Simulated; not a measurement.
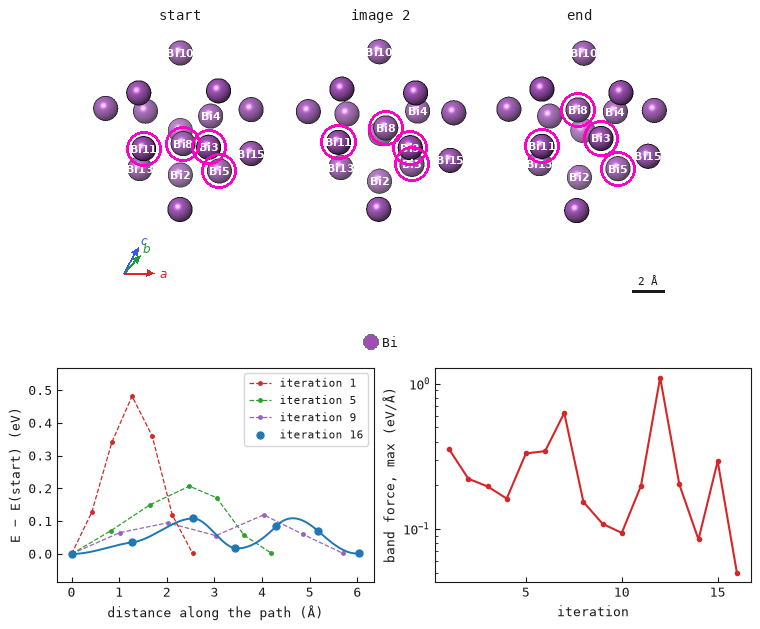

NEB run on a defect cell of composition Bi with a Bi vacancy (15 atoms in the cell). Images are numbered from 0 (start) to 6 (end). The plot follows the band through its iterations. Style: spheres-only. Shown: the atoms within 5.3 Å of the middle of the path, from a free direction. The atoms that move most are ringed.

All numbers below come from DFT, PAW plane waves, PBE. Run with plane-wave cutoff 420 eV; k-point mesh 2 × 2 × 2; Fermi-Dirac smearing 0.05 eV; 5 movable images; climbing image; force threshold 0.1 eV/Å; iteration limit 40.

How did the profile develop, and is the result final?

The run is converged, with reservations. The band converged in 16 iterations. The largest component of the band force went from 0.35 to 0.05 eV/Å. The climbing image converged on the top of the path. Its curvatures weren't checked. The force threshold of 0.1 eV/Å is loose, so the barrier is approximate. The first iteration put the highest image at 0.482 eV. The barrier is about 0.108 eV in both directions, with image 2 at the top; the ends have nearly the same energy. The profile has 2 maxima (images 2, 4) with a dip at image 3 (+0.018 eV), so the process runs in steps.

Cost: the run behind this (15 atoms in its input) took 27 min of wall time on 4 threads of Arm Neoverse V1, with a peak memory of 3.9 GiB. Launch command: `dft run input.yaml --threads 4 --pin off --max-ram 8192MiB --backend cpu --events-out ev --progress --plain --runs-dir out`. The host was shared, and the program was a development build.
